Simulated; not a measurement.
Run report: SrTiO3, band-structure calculation (part 2 of 2)

SrTiO3 (5 atoms in the cell); DFT, HSE06, plane waves, PAW, no spin polarisation; cutoff 420 eV, 4×4×4 k-mesh, fixed occupations. The structure derives from a Materials Project entry. The geometry comes from this level: r2SCAN (a point of a series of strains). It belongs to a series of runs on one base structure; here: epitaxial_xy strain -4.8%.

Geometry of the input (Å; fractional positions):
```
3.7189  0.0000  0.0000
0.0000  3.7189  0.0000
0.0000  0.0000  4.0391
Sr 0.0000  0.0000  0.0000
Ti 0.5000  0.5000  0.5000
O  0.5000  0.0000  0.5000
O  0.5000  0.5000  0.0000
O  0.0000  0.5000  0.5000
```

Output, continued:
```
--- Forces (eV/Å), atoms counted from 1 ---
  atom   1  Sr    -0.00000000     0.00000000     0.00000000
  atom   2  Ti     0.00000000     0.00000000     0.00000000
  atom   3  O      0.00000000    -0.00000000     0.00000000
  atom   4  O      0.00000000     0.00000000     0.00000000
  atom   5  O      0.00000000     0.00000000     0.00000000
  max |Σ_I F_I| component: 3.83e-29 eV/Å
--- Stress (GPa, compression-positive) ---
       22.534813       0.000000       0.000000
        0.000000      22.534813       0.000000
        0.000000       0.000000      -1.338076
  P = ⅓ Tr σ = 14.5772 GPa (145.772 kbar)
--- Band table (eV; the first three rows and the last of 18) ---
  k-point 0: bands = ["-50.4901", "-25.2208", "-25.2208", "-25.0876", "-24.4674", "-9.5720", "-8.5914", "-8.1059", "-5.3393", "-5.1938", "-5.1938", "6.4353", "6.8259", "6.8259", "8.3501", "8.6210", "8.6210", "9.5345", "9.5647", "9.5647", "13.3466", "13.3466", "13.4671", "15.7439", "16.3868"]
  k-point 1: bands = ["-50.4897", "-25.2191", "-25.2191", "-25.1313", "-24.4360", "-9.6979", "-8.5773", "-7.9664", "-5.1717", "-5.1717", "-5.0171", "6.0029", "6.7552", "6.7552", "7.9978", "8.0280", "8.1956", "8.1956", "9.3326", "9.3326", "13.5364", "14.3008", "14.3008", "16.5986", "17.3336"]
  k-point 2: bands = ["-50.4894", "-25.2174", "-25.2174", "-25.1719", "-24.4076", "-9.8409", "-8.5631", "-7.7621", "-5.1494", "-5.1494", "-4.7242", "5.5781", "6.6733", "6.6733", "6.9095", "7.6858", "7.8346", "7.8346", "9.1857", "9.1857", "13.6087", "15.1704", "15.1704", "16.6322", "18.4551"]
  k-point 17: bands = ["-50.4836", "-25.3501", "-25.3501", "-25.1180", "-24.3667", "-7.8387", "-7.8387", "-7.7364", "-5.6799", "-5.6799", "-5.5223", "4.4096", "4.5425", "5.0932", "5.6385", "5.8914", "5.8914", "9.7780", "9.7780", "10.0241", "16.6124", "16.6124", "16.9969", "18.5737", "18.5737"]
```

File bands.tsv:
```
# k_distance	band_0	band_1	band_2	band_3	band_4	band_5	band_6	band_7	band_8	band_9	band_10	band_11	band_12	band_13	band_14	band_15	band_16	band_17	band_18	band_19	band_20	band_21	band_22	band_23	band_24
# fermi_ev = 10.024141
# lock_threshold_ev = 1e-6
# [0, 0, 0] at k_distance = 0.000000
# [0, 0.5, 0] at k_distance = 0.844757
# [0.5, 0.5, 0] at k_distance = 1.689513
# [0.5, 0.5, 0.5] at k_distance = 2.467309
# levels_relative_to = fermi_ev
# free_energy_ev = -7755.834123
# largest_residual_norms_ev = 7.563e-5 2.195e-4 2.203e-4 1.898e-4 8.280e-5 3.436e-4 3.907e-4 3.987e-4 3.657e-4 3.777e-4 3.347e-4 9.762e-4 1.770e-3 1.264e-3 1.909e-3 1.021e-3 1.962e-3 6.527e-4 1.202e-3 1.068e-3 2.716e-3 2.717e-3 2.425e-3 8.174e-4 1.418e-3
0.000000	-60.514199	-35.244945	-35.244945	-35.111781	-34.491553	-19.596146	-18.615494	-18.130021	-15.363463	-15.217931	-15.217931	-3.588805	-3.198197	-3.198197	-1.673995	-1.403181	-1.403181	-0.489620	-0.459460	-0.459460	3.322469	3.322469	3.442991	5.719729	6.362640
0.844757	-60.511273	-35.410091	-35.236134	-35.102336	-34.418352	-19.624752	-18.262936	-17.901885	-15.270469	-15.117459	-14.574707	-5.518644	-3.680862	-3.190933	-3.091897	-3.085598	-2.891451	-2.472900	-1.023747	-0.885903	3.587470	5.931956	6.032755	6.079130	9.129312
1.689513	-60.508398	-35.378313	-35.378313	-35.093042	-34.406029	-18.327410	-18.188442	-18.188442	-15.159042	-15.123945	-15.123945	-5.887208	-5.565986	-5.490532	-3.807983	-3.807983	-2.065646	-1.570036	-1.570036	-0.053409	6.106075	6.106075	6.706088	6.765795	10.256514
2.467309	-60.507763	-35.374213	-35.374213	-35.142142	-34.390888	-17.862819	-17.862819	-17.760581	-15.704055	-15.704055	-15.546412	-5.614590	-5.481613	-4.930902	-4.385684	-4.132768	-4.132768	-0.246139	-0.246139	0.000000	6.588279	6.588279	6.972765	8.549584	8.549584
```

File rho_z.tsv:
```
# z_ang	rho[e/angstrom^3]
# format = dft-planar-average/11
# lattice	3.718931946	0.000000000	0.000000000
# lattice	0.000000000	3.718931946	0.000000000
# lattice	0.000000000	0.000000000	4.039097098
# sites	5
# site	38	0.000000000	0.000000000	0.000000000
# site	22	1.859465973	1.859465973	2.019548549
# site	8	1.859465973	0.000000000	2.019548549
# site	8	1.859465973	1.859465973	0.000000000
# site	8	0.000000000	1.859465973	2.019548549
0.000000	9.658609e-1
0.149596	9.215690e-1
0.299192	7.955834e-1
0.448789	6.174818e-1
0.598385	4.393069e-1
0.747981	3.020871e-1
0.897577	2.216231e-1
1.047173	2.014162e-1
1.196770	2.486970e-1
1.346366	3.943604e-1
1.495962	6.804025e-1
1.645558	1.093051e0
1.795154	1.507095e0
1.944750	1.760979e0
2.094347	1.760979e0
2.243943	1.507095e0
2.393539	1.093051e0
2.543135	6.804025e-1
2.692731	3.943604e-1
2.842328	2.486970e-1
2.991924	2.014162e-1
3.141520	2.216231e-1
3.291116	3.020871e-1
3.440712	4.393069e-1
3.590309	6.174818e-1
3.739905	7.955834e-1
3.889501	9.215690e-1
```

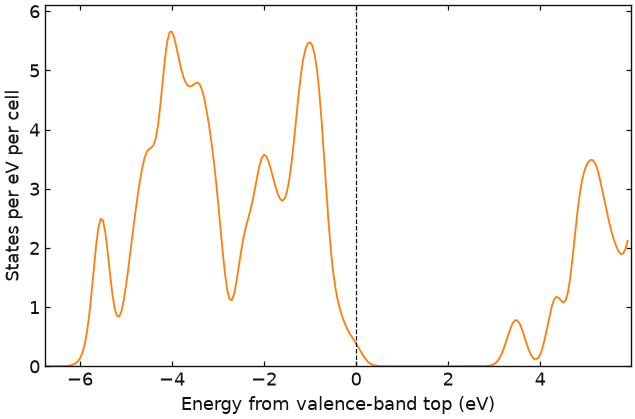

**Figure 1.** Density of states (the curve is built from the levels of the k mesh with Gaussians 0.4 eV wide, which also blur the band edges), with energies from the valence-band top. There is a gap of 3.32 eV on the k-point mesh. Small ripples come from the finite k-point mesh.

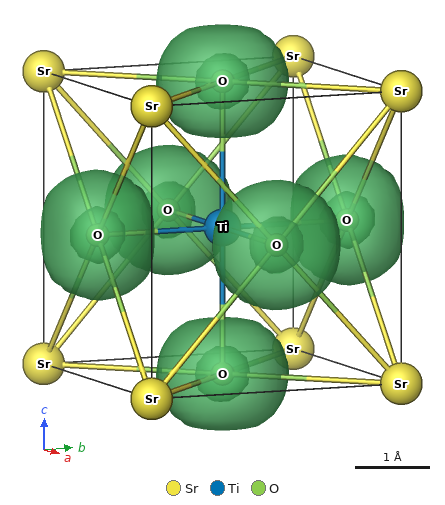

**Figure 2.** Isosurface of the electron localisation function at 0.7 (green), seen slightly off an axis. Only the valence region is drawn (cores and ρ < 0.01 e/Å³ removed). Sticks mark near contacts. The outline is the cell set on symmetry axes. Along the contacts the grid gives the following. Ti–O (1.86 Å): the ELF is about 0.25 at the midpoint. The fields are those of the smooth PAW valence density.

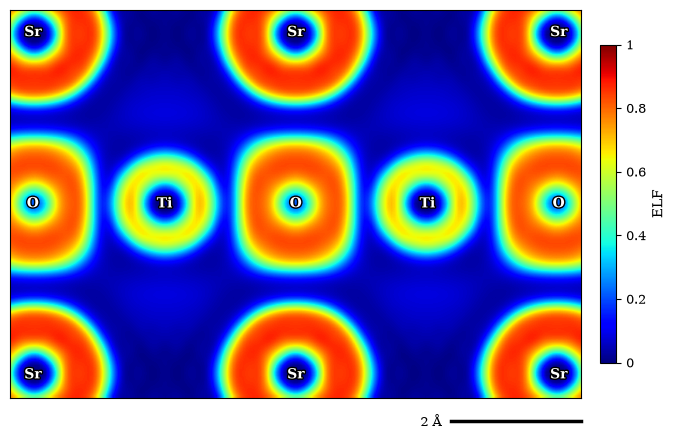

**Figure 3.** ELF on the (11̄0) plane of the conventional cell. The section cuts through Sr, Ti and O sites. Sr–O (2.63 Å): the ELF is about 0.05 at the midpoint, which marks ionic bonding with no shared pair. Ti–O (2.02 Å): the ELF is about 0.20 at the midpoint. The strong features right at Sr and Ti lie inside the PAW spheres (semicore, d or f shells) and say nothing about bonding.

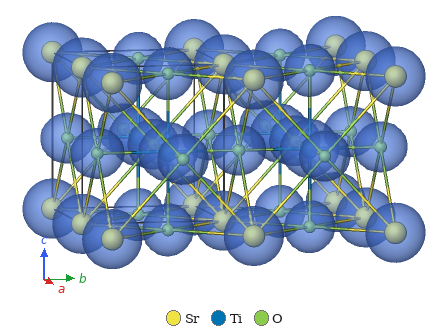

**Figure 4.** Isosurface of the valence pseudo-density at 1.5 e/Å³ (blue), seen slightly off an axis. Sticks mark near contacts. The outline is the cell set on symmetry axes. At this value the density breaks into separate islands; it holds about 60 % of the electrons treated as valence (semicore included). It is pinched off along the Ti–O (1.86 Å), Sr–O (2.63 Å), Ti–O (2.02 Å) and Sr–O (2.75 Å) contacts. On the grid the lowest density along these lines, outside the cores, is 0.89 e/Å³ (Ti–O, 1.86 Å), 0.19 e/Å³ (Sr–O, 2.63 Å), 0.6 e/Å³ (Ti–O, 2.02 Å) and 0.15 e/Å³ (Sr–O, 2.75 Å).

Results in brief:

| quantity | value |
| --- | --- |
| outcome | converged |
| space group (tolerance 0.01 Å) | P4/mmm (123) |
| electrons treated | 40 |
| free energy | −7755.8341 eV |
| Fermi energy | 10.024 eV |
| gap on the k-point mesh | 3.32 eV |
| pressure | 14.58 GPa |
| largest force (length of the vector) | under 0.001 eV/Å |
| wall time | 23 s (CPU time 71 s) |
| peak memory | 1 GiB |

Remarks:

Warnings of the run: the exchange loop's threshold is looser than advised for the stress; the SCF threshold is looser than advised for the printed stress.

Hardware used: 4 threads of Arm Neoverse V1. The host was shared with other jobs. The program was a development build.
